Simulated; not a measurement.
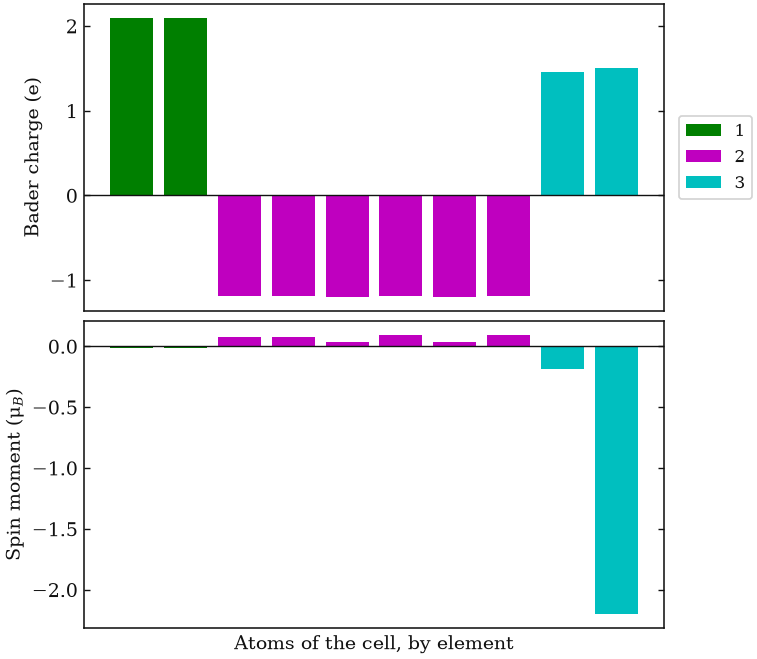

Bader charges of the atoms (positive: electrons lost), with their spin moments below.

System: LaCoO$_{3}$, space group Pm-3m (No. 221), 10 atoms in the cell, a database entry, rescaled.

Level of theory: DFT with PBE, PAW plane waves, Ueff = 6.27 eV on Co d, spin-polarised, 5×5×3 k mesh, 420 eV cutoff, Fermi-Dirac smearing of 0.1 eV.

Which number is which element?

1 is La; 2 is O; 3 is Co. The Bader charges are La +2.09 e, Co from +1.45 to +1.51 e and O −1.19 e.

This magnetic state lies 29 meV an atom above the lowest one found. The atoms aren't at rest in this cell (largest force 0.8 eV/Å), so the relaxed material can differ. Some starting moments didn't survive the run. The cell is at 7 GPa in this functional.

Time and hardware: the run behind this (10 atoms in its input) took 51 s of wall time on 2 threads (processor not recorded). The program was a development build.
